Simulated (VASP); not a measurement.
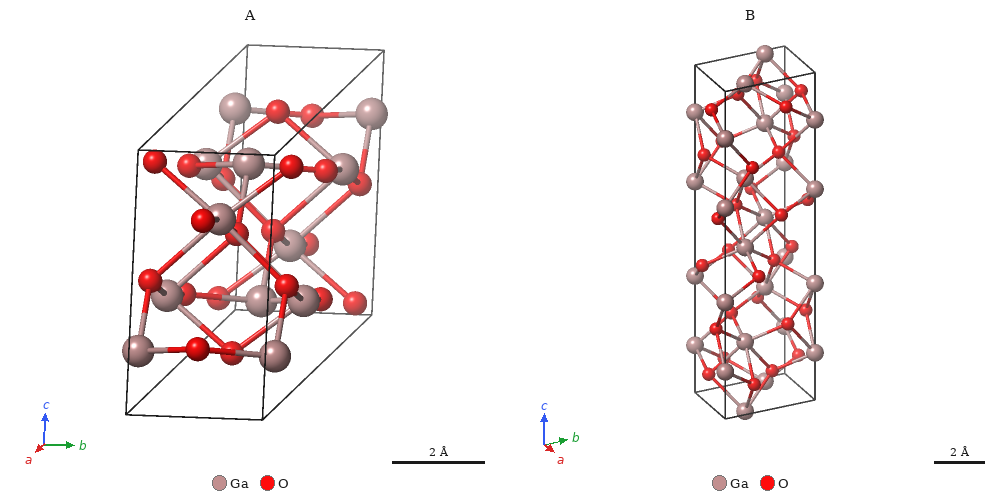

Two structures of Ga₂O₃, each relaxed (cell and atoms) at zero pressure; conventional cells in solid outline, small ones repeated, each panel with its own scale. Alike in all runs: VASP 6.6.1; functional PBEsol; VASP's PAW PBE potentials, release 64 (Ga_d, O); cutoff 600 eV; occupations gaussian, width 0.03 eV; no spin polarisation; no spin-orbit coupling.

Give the type and space group of each panel.

A: 20 atoms a cell on a base-centred monoclinic lattice, C2/m; B: corundum, R-3c.

Rank them by energy, lowest first.

A, then B (+8 meV/atom), static energies at zero smearing.

Could pressure favour another of these structures?

B is denser (9.7 against 10.6 Å³/atom), so pressure favours it. Setting PΔV equal to ΔE at fixed volumes gives a first estimate of 1.6 GPa for the crossing; compression of both forms, other phases and heat would move it.

Collect the results in a table.

| panel | space group | E − E(lowest) (meV/atom) | volume (Å³/atom) | gap (eV) |
| --- | --- | --- | --- | --- |
| A | C2/m | 0 | 10.6 | 2.22 |
| B | R-3c | 8 | 9.7 | 2.69 |

The starts are database entries or structure types tried for this composition, and the most stable form need not be among them. Approximate functionals can misorder forms that lie within a few tens of meV/atom, as they do the rutile and anatase forms of TiO₂. Gaps are the least found among the computed k-points; where the band edges lie elsewhere, the true gap is smaller, at times by an eV.

Caveat: semilocal functionals give gaps below the measured ones.

Of two timed runs behind this (PBEsol cell relaxation; inputs of 10 atoms), the shorter took 4.9 min of wall time and the longer 81 min, on 2 to 4 MPI ranks of Intel Xeon 6975P-C (Granite Rapids) or Intel Xeon Platinum 8259CL (Skylake/Cascade Lake). Launch command of the longer: `mpirun -np 4 vasp_std > vasp.out`. The hosts were shared with other jobs, which can slow a run.
